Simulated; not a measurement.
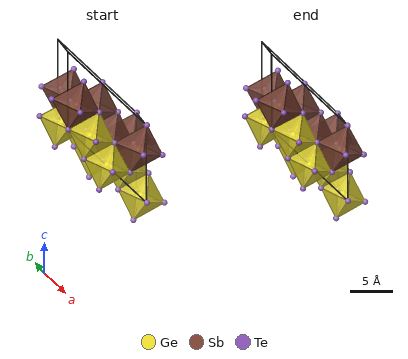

The structure of a crystal of Ge₂Sb₂Te₅ (set up in Cm) before (left) and after (right) a relaxation, at one scale.

A polyhedral model of the conventional cell (2 times the calculation's cell), seen from a free direction. Lengths and directions refer to the drawn axes.

Case: relaxed functional: LDA.

These are results of DFT LDA, scalar-relativistic, plane waves, PAW, not measurements. Settings: plane-wave cutoff 420 eV; k-point mesh 8 × 8 × 6; occupations gaussian; smearing width 0.01 eV; no spin polarisation; cell and atoms relaxed; force threshold 0.01 eV/Å; at most 60 steps.

Summarise the run.

The run was cut off at its time limit before it had confirmed the relaxation, so the last structure need not be the relaxed one. A Te atom moves most relative to the cell: 0.11 Å along [2 0 1]. By element the largest moves are Te 0.11 Å, Ge 0.06 Å, Sb 0.06 Å. The volume changes by −8.7 %, with a 13.678 → 13.307 Å (−2.7 %), b 6.132 → 5.957 Å (−2.9 %), c 9.672 → 9.415 Å (−2.7 %), β 134.9° → 135.4°. Some distances before and after: Sb–Te 3.200 → 3.036 Å, Ge–Te 3.054 → 2.894 Å, Sb–Te 3.142 → 3.008 Å, Sb–Te 3.190 → 3.060 Å. Bond angles that change, for instance: Ge–Te–Ge 175.6° → 171.3°, Te–Ge–Te 173.0° → 169.0°, Te–Ge–Te 92.7° → 96.4°. The space group stays Cm (No. 8). Over 3 geometry steps the energy falls by 31.8 meV per atom. Largest force component: 0.19 eV/Å at the start, 0.19 eV/Å at the end. The pressure goes from −3.48 to −0.03 GPa. The run took 22 min on 2 threads of Intel(R) Xeon(R) Processor @ 2.50GHz (Skylake/Cascade Lake), on a shared host, peak memory 2 GiB.
